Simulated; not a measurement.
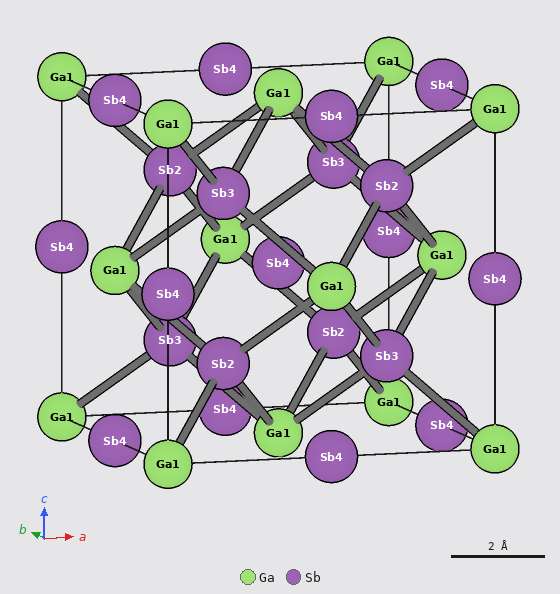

The starting point is a symmetric starting cell of GaSb3. A ball-and-stick model of the conventional cell (4 times the calculation's cell), seen slightly off an axis. Lengths and directions refer to the drawn axes.

Computed with an electronic-structure code, DFT r2SCAN, scalar-relativistic, plane waves, PAW. Set-up: plane-wave cutoff 500 eV; k-point mesh 10 × 10 × 10; occupations gaussian; smearing width 0.1 eV; no spin polarisation.

Change: All lengths are scaled by +1.4 % (volume +4.3 %), the atoms keeping their fractional coordinates. No relaxation follows. The starting cell wasn't computed here and needn't be at equilibrium, so the pressure needn't be due to the change alone.

**What is the effect?**

The pressure is −3.4 GPa (not all of it need come from the change, since the unchanged cell can be under pressure at this level too). All forces vanish by symmetry. Among the bonded contacts that change: Ga–Sb 3.231 → 3.276 Å. The space group stays Fm-3m (No. 225).

The changed structure in the same view:

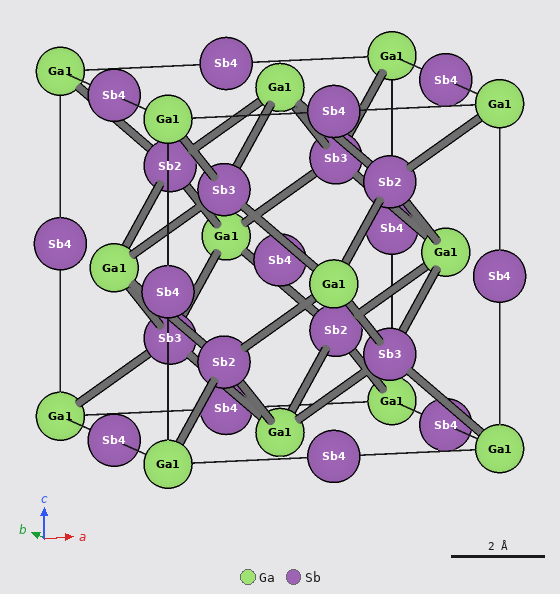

The r2SCAN single point behind this (4 atoms in its input) took 25 s of wall time on one thread (processor not recorded). Launch command: `dft run input.yaml --threads 1 --pin off --max-ram 1331MiB --backend cpu --events-out ev --progress --plain --runs-dir out`. The program was a development build.
